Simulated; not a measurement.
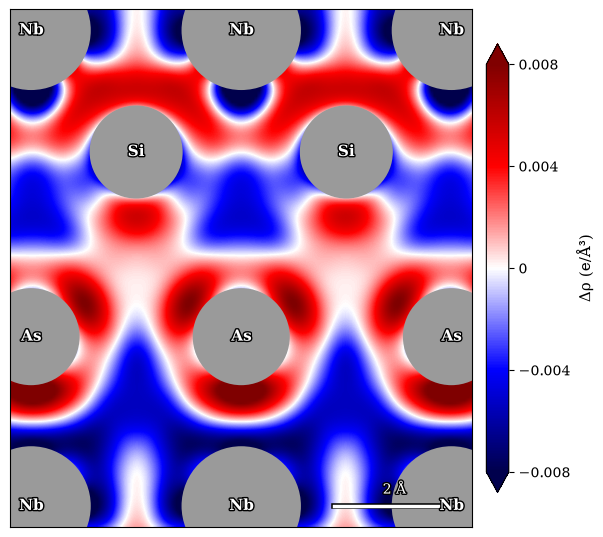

NbSiAs: difference of two self-consistent densities at the same geometry, ρ(r2SCAN) − ρ(PBE), on the (010) plane of the conventional cell. Grey discs cover the cores, where the PAW densities can't be compared. Cores are masked to 1.0 Å (Nb), 0.8 Å (Si) and 0.8 Å (As).

Space group P4/nmm; not relaxed (largest force 0.3 eV/Å).

Both runs: unnamed code, scalar-relativistic, plane waves and PAW, same cutoff, k-points and PAW files (made with PBE).

```
CELL_PARAMETERS angstrom
3.49080 0.00000 0.00000
0.00000 3.49080 0.00000
0.00000 0.00000 7.89920
ATOMIC_POSITIONS crystal
Nb 0.50000 0.00000 0.25580
Nb 0.00000 0.50000 0.74420
Si 0.00000 0.00000 0.00000
Si 0.50000 0.50000 0.00000
As 0.50000 0.00000 0.61170
As 0.00000 0.50000 0.38830
```

Q: How does the change of level move the electrons?

A: Against PBE, and outside the masked cores, the largest gain lies at the edge of the masked core of As, and the largest loss lies at the edge of the masked core of Nb. Bader charges are Nb +1.04, Si −0.36 and As −0.69 e with PBE and Nb +1.16, Si −0.40 and As −0.76 e with r2SCAN. At this volume the pressure is 3 GPa with PBE and 1 GPa with r2SCAN.

Time and hardware: of two timed runs behind this (inputs of 6 atoms), the shorter needed 19 s of wall time and the longer 24 s, on 2 threads of Intel Xeon 6975P-C (Granite Rapids). Launch command: `dft run input.yaml --threads 2 --pin off --max-ram 4096MiB --backend cpu --events-out ev --progress --plain --runs-dir out`. The hosts were shared with other jobs. The program was a development build.
